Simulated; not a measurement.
# Run report: GeS₂, single-point calculation

GeS₂ (P4₂/nmc, 6 atoms in the cell), computed with DFT, PBEsol, plane waves, PAW.

The structure derives from a Materials Project entry. The run did not end well.

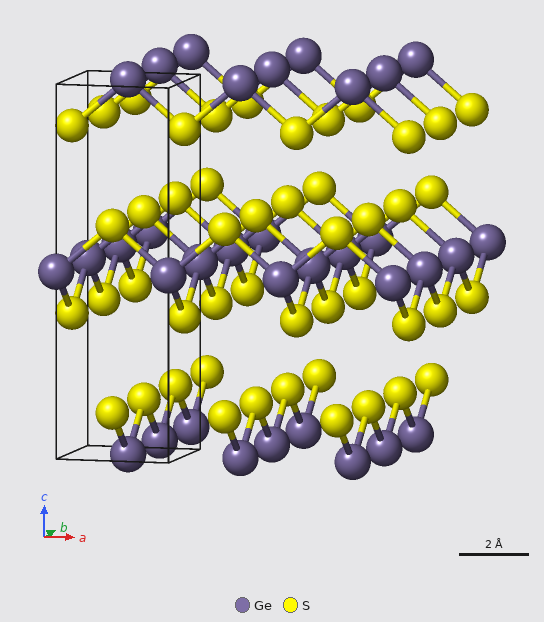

Figure 1. The input geometry (ball-and-stick view of the cell of the calculation, repeated 3 × 3 × 1, seen slightly off an axis).

Input:
```yaml
crystal:
  lattice:
    - [3.4185201712, 0.0, 0.0]
    - [0.0, 3.4185201712, 0.0]
    - [0.0, 0.0, 11.070139553]
  atoms:
    - { symbol: Ge, position: [0.0, 0.0, 0.5] }
    - { symbol: Ge, position: [0.5, 0.5, 0.0] }
    - { symbol: S, position: [0.0, 0.5, 0.8716955359] }
    - { symbol: S, position: [0.0, 0.5, 0.3716955359] }
    - { symbol: S, position: [0.5, 0.0, 0.6283044641] }
    - { symbol: S, position: [0.5, 0.0, 0.1283044641] }
  symmetry: { detect: false }
basis:
  ecutwfc: 420
  ecutrho_ratio: 8
kpoints:
  mp_grid: { grid: [8, 8, 4] }
hamiltonian:
  xc: pbesol
scf:
  occupations: { method: gaussian, width: 0.05 }
output:
  forces: true
  eigenvalues: true
  stress: true
```

Launched with:
```bash
dft run input.yaml --threads 1 --pin off --max-ram 2560MiB --backend cpu --events-out ev --progress --plain --runs-dir out
```

Output:
```
Engine: dft, aarch64-unknown-linux-gnu
Pseudopotentials: kind: paw
Pseudopotential: Ge, paw, valence charge 14, recommended cutoff 420 eV (normal), Ge.paw
Pseudopotential: S, paw, valence charge 6, recommended cutoff 420 eV (normal), S.paw
Functional definition: PBEsol
  exchange = pbesol_x
  correlation = pbesol_c
Crystal: 6 atoms, lattice volume = 129.369 Å³
Basis set: ecut = 420 eV, 2537 PW (Γ), exchange–correlation on 72×72×216 points (8 copies of the dense FFT grid, shifted against one another)
Bands: 32, of which v1, the nominal top of the filled ones, is band 26 counted from 1 (25 counted from 0)
Symmetry: 1 space group operations
k-points: 132 of 256 (time reversal used)
Non-local potential: Ge, projectors of the file, l = 0: 2, l = 1: 2, l = 2: 3, l = 3: 1
Non-local potential: S, projectors of the file, l = 0: 2, l = 1: 2, l = 2: 2
PAW form: soft (Blöchl's): semilocal exchange-correlation on the pseudo side does not see the compensation charge
PAW frozen core: Ge, regenerated for the run's functional, and the local potential with it (the file was generated under x = pbe(κ = 0.804, μ = 0.2195149727645171), c = pbe(β = 0.06672455060314922))
PAW frozen core: S, regenerated for the run's functional, and the local potential with it (the file was generated under x = pbe(κ = 0.804, μ = 0.2195149727645171), c = pbe(β = 0.06672455060314922))
PAW one-centre angular grid: Ge, 590 points (default); XC on 64 Gauss nodes
PAW one-centre angular grid: S, 110 points (default); XC on 64 Gauss nodes
Initial density: superposition of atomic densities (neutral atoms: chi_scale 0, normalization atom), corrected by the library's trained network
Initial wavefunctions: pseudopotential atomic-orbital guess
Functional: x = pbesol(κ = 0.804, μ = 0.12345679012345678), c = pbesol(β = 0.046)
SCF iter   1: F=—  HF=-12048.332497 eV  |F-HF|=—  |Δ(HF+E_count)|=         —  Δρ=4.04e-3  dr2=3.35e-2  ethr=1.77e-3  ⟨swp⟩=6.4  Hψ=19011  notcnv=0
preconditioner: auto → Resta (q_TF=auto, 2.344 Å⁻¹)  ε∞=4.7  [insulator: Δε(μ)=1.120 eV  Ē_g=9.629 eV  σ=0.050 eV  W_gap=1.00  n_scr=28 (ndim 8)  ℏωp=18.5 eV  f_vac=0.009  D(μ)=0.00/eV (n_scr^D=0)  ε∞_Penn≈4.7]
SCF iter   2: F=—  HF=-12048.323268 eV  |F-HF|=—  |Δ(HF+E_count)|=   9.23e-3  Δρ=2.09e-3  dr2=8.39e-3  ethr=6.44e-5  ⟨swp⟩=1.5  Hψ=5364  notcnv=0  defer=7
SCF iter   3: F=—  HF=-12048.321681 eV  |F-HF|=—  |Δ(HF+E_count)|=   1.59e-3  Δρ=4.69e-4  dr2=2.15e-4  ethr=1.61e-5  ⟨swp⟩=3.0  Hψ=7425  notcnv=0  defer=3
automatic band count: iteration 3 solves 31 bands in place of 32: the levels show a gap, and the empty bands left out lie too high to hold charge; the band table lists the bands solved (type scf.n_extra_bands for more)
SCF iter   4: F=—  HF=-12048.321633 eV  |F-HF|=—  |Δ(HF+E_count)|=   4.86e-5  Δρ=1.62e-4  dr2=4.83e-5  ethr=4.14e-7  ⟨swp⟩=2.0  Hψ=7132  notcnv=0  defer=3
SCF iter   5: F=—  HF=-12048.321631 eV  |F-HF|=—  |Δ(HF+E_count)|=   1.24e-6  Δρ=1.01e-4  dr2=1.19e-5  ethr=9.28e-8  ⟨swp⟩=2.2  Hψ=7164  notcnv=0  defer=3
SCF iter   6: F=—  HF=-12048.321632 eV  |F-HF|=—  |Δ(HF+E_count)|=   4.28e-7  Δρ=4.00e-5  dr2=1.42e-6  ethr=2.29e-8  ⟨swp⟩=2.0  Hψ=7014  notcnv=0  defer=3
```

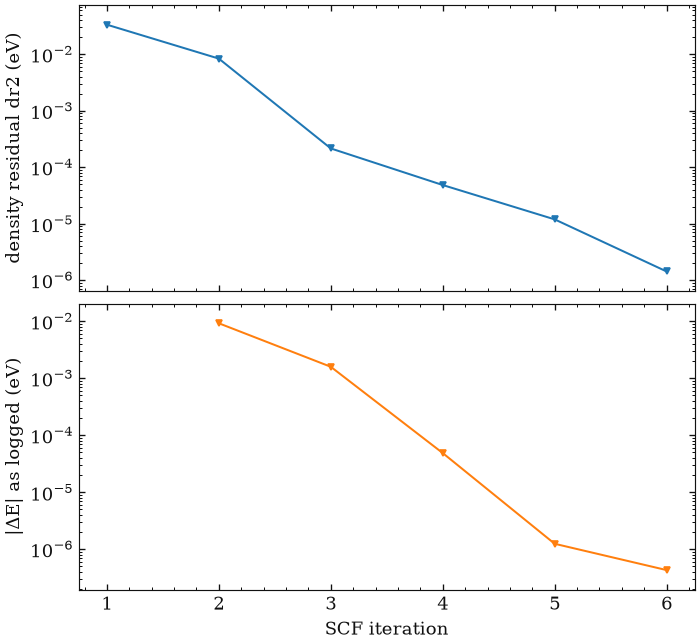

Figure 2. Convergence of the self-consistent field: density residual dr2 and size of the energy change against the SCF iteration. The run ended after 6 iterations.

```
Error: SIGTERM received: cancelled by the caller after 6 completed SCF iterations
```

What the run reported:

| quantity | value |
| --- | --- |
| outcome | stopped at the time limit |
| space group (tolerance 0.01 Å) | P4₂/nmc (137) |
| hardware | 1 thread of Arm Neoverse V2, 112 GiB of memory available, shared host |
| wall time | 26 s |
| peak memory | 0.67 GiB |

What went wrong:

Settings chosen away from the usual ones: basis.ecutrho_ratio set to 8; crystal.symmetry set to {"detect": false}. The run was cut off by its time limit, so the output is incomplete.
